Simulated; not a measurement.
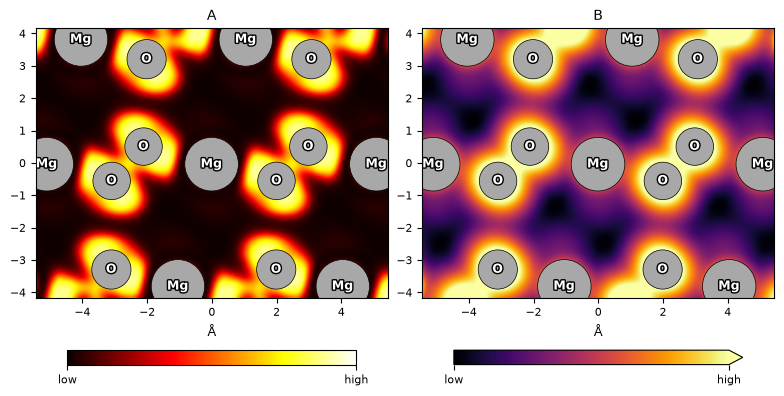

MgO2: 2 fields on the (11̄0) plane of the conventional cell, with unlabelled colour scales. Grey discs cover the atomic cores.

Space group P1; a structure from a database of computed crystals, not necessarily the ambient phase; changed on purpose from its base cell (all atoms moved at random (sigma 0.03 A a component)); not relaxed (largest force 0.9 eV/Å); computed pressure about −9 GPa in this cell.

Computed with an electronic-structure code, DFT LDA, scalar-relativistic, plane waves, PAW.

Question: Match the panels to the quantities (electron localisation function and valence pseudo-density).

Answer: Panel A: electron localisation function. Panel B: valence pseudo-density. From the grid: O–O (1.45 Å): ρ is about 1.9 e/Å³ halfway; the ELF peaks at about 0.75 between the atoms. Mg–O (2.07 Å): the density is about 0.37 e/Å³ at the midpoint; the ELF peaks at about 0.90 in the valence shell of O, 0.7 Å from its nucleus, and is about 0.40 at the midpoint (a largely ionic contact).

Timing: the LDA single point behind this (12 atoms in its input) took 59 s of wall time on 2 threads of Arm Neoverse V1, with a peak memory of 0.71 GiB. The host was shared with other jobs. The program was a development build.
